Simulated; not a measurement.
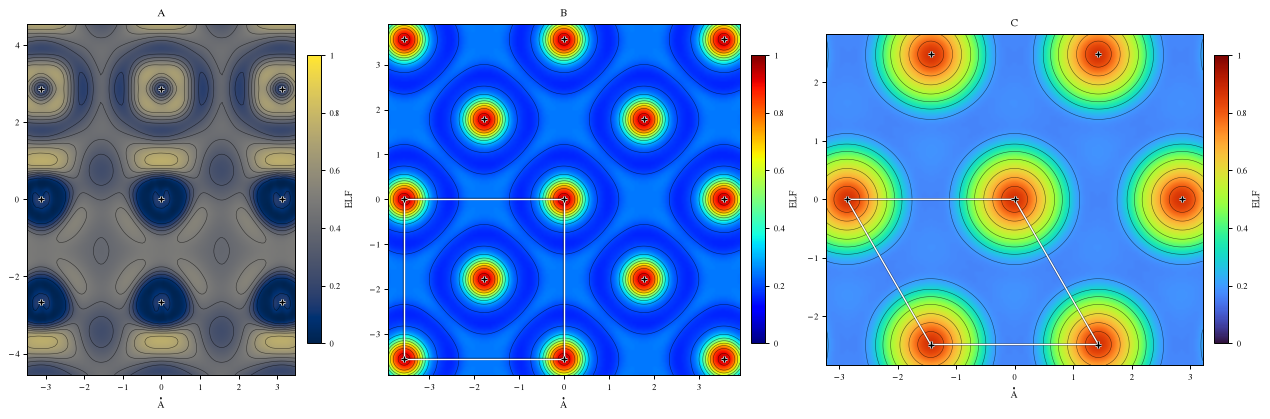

The ELF of 3 systems, each on a plane through atoms (crosses mark nuclei in the plane).

All numbers below come from DFT PBEsol, scalar-relativistic, plane waves, PAW.

System 1: Ag, the (001) plane of the conventional cell. Space group P6₃/mmc.

System 2: Al$_{2}$Ru, the (010) plane of the conventional cell. Space group I4/mmm; a cell that goes back to a database of computed crystals (as listed there, or changed since), not necessarily the ambient phase; computed without spin polarisation.

System 3: Cu, the (010) plane of the conventional cell. Space group Fm-3m; a cell that goes back to a database of computed crystals (as listed there, or changed since), not necessarily the ambient phase; computed without spin polarisation.

```yaml
crystal:
  lattice:
    - [3.56341, 0.00000, 0.00000]
    - [0.00000, 3.56341, 0.00000]
    - [0.00000, 0.00000, 3.56341]
  atoms:
    - { symbol: Cu, position: [0.00000, 0.00000, 0.00000] }
    - { symbol: Cu, position: [0.50000, 0.50000, 0.00000] }
    - { symbol: Cu, position: [0.50000, 0.00000, 0.50000] }
    - { symbol: Cu, position: [0.00000, 0.50000, 0.50000] }
```

Question: Match each panel to its system.

Answer: Panel A is system 2, Al$_{2}$Ru: the plane holds Al and Ru. Al–Al (2.67 Å): the ELF is about 0.50 at the midpoint. Panel B is system 3, Cu: the plane holds Cu. Cu–Cu (2.52 Å): the ELF is about 0.20 at the midpoint; no shared electron pair shows on this line. Panel C is system 1, Ag: the plane holds Ag. Ag–Ag (2.87 Å): the ELF is about 0.15 at the midpoint; no localised pair shows between them.

Cost: 3 timed runs behind this (PBEsol cell relaxation) took 15 to 91 s of wall time each, on one thread of various AMD EPYC and Intel Xeon processors. Launch command of the longest: `dft run input.yaml --threads 1 --pin off --max-ram 3072MiB --backend cpu --events-out ev --progress --plain --runs-dir out`. The hosts were shared, so the times are rough. The program was a development build.
